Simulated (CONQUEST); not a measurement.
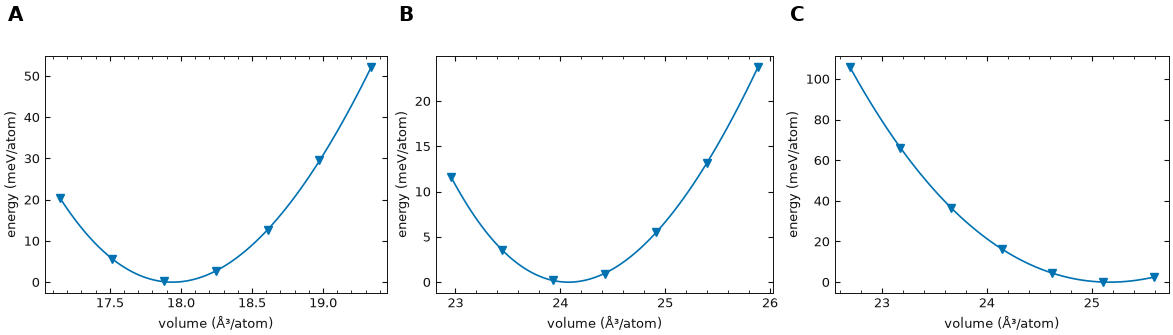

Each panel shows the energy against volume for one of these solids: GaAgSe₂, I-42d (No. 122); Te₂Pt, P-3m1 (No. 164); WS₂, P6_3/mmc (No. 194).

Method: DFT in numerical atomic orbitals with pseudopotentials, no spin polarisation; energies at scaled volumes of the given cell, shape and fractions fixed, counted from the fit's minimum, third-order Birch-Murnaghan fit (CONQUEST 1.3). Level: LDA.

### Which panel belongs to which solid?

A is WS₂ (energy from 0.17 meV/atom to 52.18 meV/atom, V0 17.94 Å³/atom, B0 174 GPa); B is GaAgSe₂ (energy from 0.21 meV/atom to 23.77 meV/atom, V0 24.08 Å³/atom, B0 64.9 GPa); C is Te₂Pt (energy from 0 meV/atom to 106 meV/atom, V0 25.17 Å³/atom, B0 116 GPa).

For GaAgSe₂, limits of the calculation: shape and atomic fractions are frozen while scaling, which makes layered, chain and framework solids too stiff.

For Te₂Pt, limits of the calculation: spin-orbit coupling left out, heavy elements; shape and atomic fractions are frozen while scaling, which makes layered, chain and framework solids too stiff.

For WS₂, limits of the calculation: shape and atomic fractions are frozen while scaling, which makes layered, chain and framework solids too stiff.

Run times: 3 timed runs behind this (LDA equation of state) took 8.7 to 26 min of wall time each, on one thread of Intel Xeon 6975P-C (Granite Rapids). The hosts were shared, so the times are rough.
